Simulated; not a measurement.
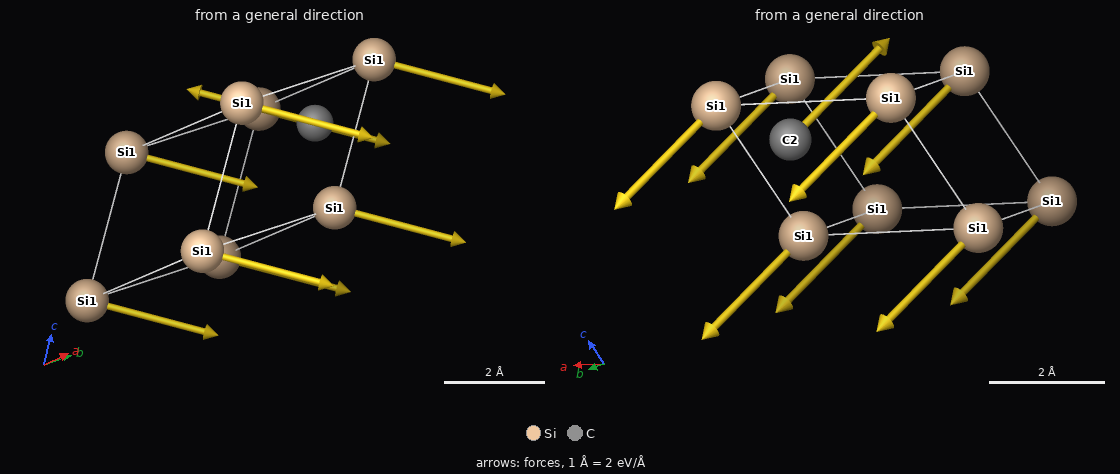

A spheres-only picture of a crystal structure, seen from two general directions. The frame is the simulation cell; atoms at its boundary are shown with their periodic copies. The arrows are the computed forces on the atoms.

System: SiC. The calculation used DFT PBE, scalar-relativistic, plane waves, PAW, with E_cut = 420 eV, k-point mesh 12×12×12, Gaussian smearing of 0.05 eV, no spin polarisation.

Do the forces show a relaxed structure?

Answer. No. The atoms still feel forces of up to about 4.7 eV/Å, far above a usual threshold of 0.01 to 0.03 eV/Å.

Find the atom with the largest force.

Answer. Si1 and C2, about 4.7 eV/Å.

It derives from a structure as deposited in the Crystallography Open Database. The cell was then strained or its atoms displaced on purpose. The program was used for an electronic-structure calculation on it.

The PBE single point behind this (2 atoms in its input) took 3.7 s of wall time on one thread (processor not recorded). The program was a development build.
